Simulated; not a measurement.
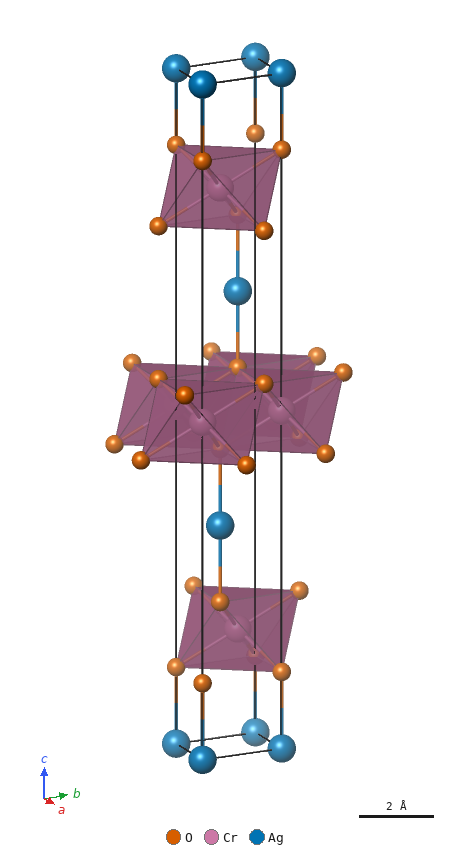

Crystal structure, polyhedral style, seen slightly off an axis. The parallelepiped is the drawn cell (a repeat of the simulation cell). A few atoms beyond the faces are included.

CrAgO₂, a = 3.05 Å, b = 3.01 Å, c = 18.60 Å, α = 90.00°, β = 90.00°, γ = 120.50°.

Setup: DFT PBE+U, scalar-relativistic, plane waves, PAW; an energy cutoff of 420 eV, k-points about 0.24 Å⁻¹ apart, Gaussian smearing of 0.05 eV, U_eff = 3.70 eV on Cr d, collinear spins. The state is ferromagnetic, in a cell of 4 atoms.

> Is it conducting or gapped at this level?

A semiconductor at this level, with a gap of 1.57 eV on the k-mesh (the true edges may lie between mesh points, so the gap can be somewhat smaller).

> Which way would the volume go on relaxing?

The computed pressure is 3.0 GPa (compressed: it would expand). The stress isn't hydrostatic: its largest component is 5.5 GPa in size.

The initial geometry was a structure as deposited in the Crystallography Open Database. The cell was then strained or its atoms displaced on purpose. A calculation with the program used it as input.

Run time: the PBE+U single point behind this (4 atoms in its input) took 29 s of wall time on 4 threads of Arm Neoverse V1, with a peak memory of 1 GiB. The command was `dft run input.yaml --threads 4 --pin off --max-ram 7168MiB --backend cpu --events-out ev --progress --plain --runs-dir out`. The host was shared, and the program was a development build.
